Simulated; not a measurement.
Consider MgRh.

```cif
data_structure
_symmetry_space_group_name_H-M 'P 1'
_symmetry_Int_Tables_number 1
_cell_length_a 3.1221
_cell_length_b 4.4153
_cell_length_c 4.4153
_cell_angle_alpha 90.000
_cell_angle_beta 90.000
_cell_angle_gamma 90.000
_cell_volume 60.87
loop_
_atom_site_label
_atom_site_type_symbol
_atom_site_fract_x
_atom_site_fract_y
_atom_site_fract_z
_atom_site_occupancy
Mg1 Mg 0.00000 0.50000 0.46092 1
Mg2 Mg 0.00000 0.00000 0.96092 1
Rh1 Rh 0.50000 0.50000 0.00923 1
Rh2 Rh 0.50000 0.00000 0.50923 1
```

Space group Amm2; not relaxed (largest force 1.2 eV/Å); computed without spin polarisation.

Method: DFT PBE, scalar-relativistic, plane waves, PAW.

### What can the converged valence pseudo-density and electron localisation function tell about the bonding?

Mg–Rh (2.53 Å): ρ is about 0.33 e/Å³ halfway; the ELF is about 0.30 at the midpoint.

### Metal or insulator at this level of theory?

It has no gap at the Fermi level at this level of theory.

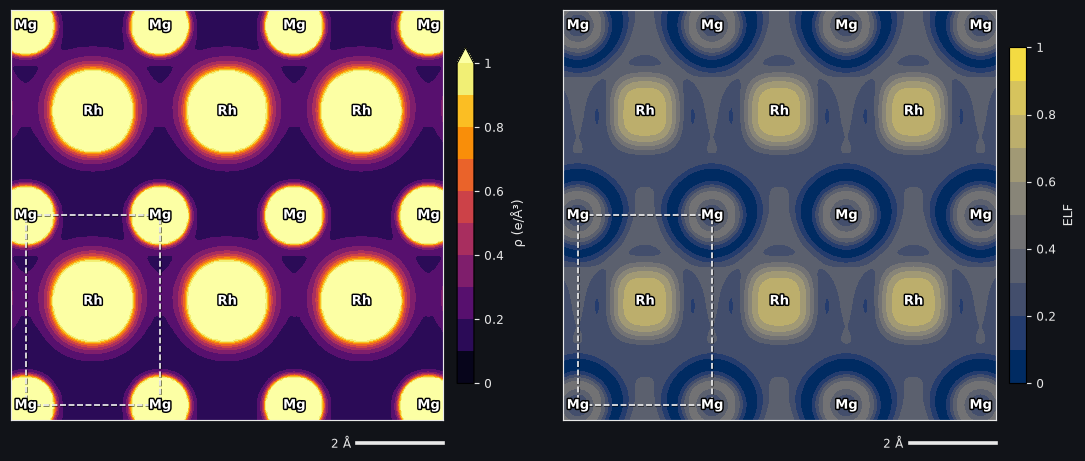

Computed valence pseudo-density and electron localisation function on the (010) plane of the conventional cell, in this order. 

The density is the valence pseudo-density of a PAW calculation; it isn't the true density close to the nuclei.

Time and hardware: the PBE single point behind this (2 atoms in its input) took 54 s (wall time) on one thread of Arm Neoverse N1, with a peak memory of 0.57 GiB. The command was `dft run input.yaml --threads 1 --pin off --max-ram 2048MiB --backend cpu --events-out ev --progress --plain --runs-dir out`. The host was shared, so the time is rough. The program was a development build.
